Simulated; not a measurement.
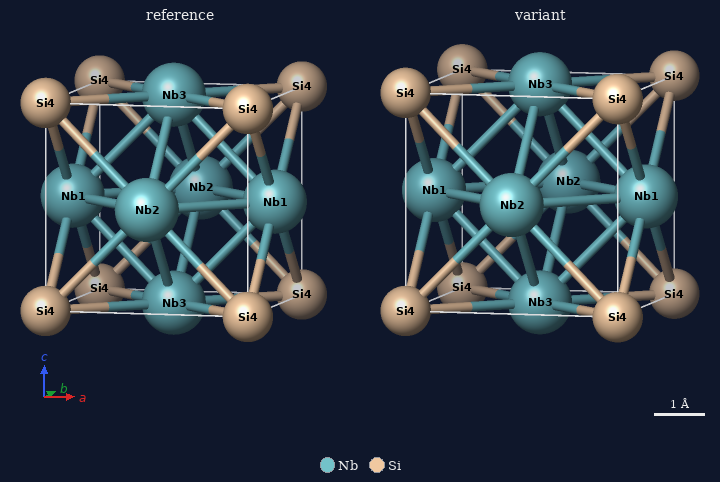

Left: a symmetric starting cell of Nb3Si. Right: the same structure after one change, at the same scale. The picture is a ball-and-stick view of the cell of the calculation, seen slightly off an axis.

The calculation used DFT PBE, scalar-relativistic, plane waves, PAW. (plane-wave cutoff 420 eV; k-point mesh 10 × 10 × 10; occupations gaussian; smearing width 0.1 eV; no spin polarisation)

What distinguishes the right structure from the left one?

All lengths are scaled by +4.9 % (volume +15.3 %), the atoms keeping their fractional coordinates. No relaxation follows. The starting cell wasn't computed here and needn't be at equilibrium, so pressure and forces aren't due to the change alone.

And its effect?

The pressure is −26.6 GPa (not all of it need come from the change, since the unchanged cell can be under pressure at this level too). All forces vanish by symmetry. Near-neighbour distances before and after: Nb–Si 2.984 → 3.129 Å, Nb–Nb 2.984 → 3.129 Å. The space group stays Pm-3m (No. 221).

The PBE single point behind this (4 atoms in its input) took 16 s of wall time on one thread (processor not recorded). Launch command: `dft run input.yaml --threads 1 --pin off --max-ram 1331MiB --backend cpu --events-out ev --progress --plain --runs-dir out`. The program was a development build.
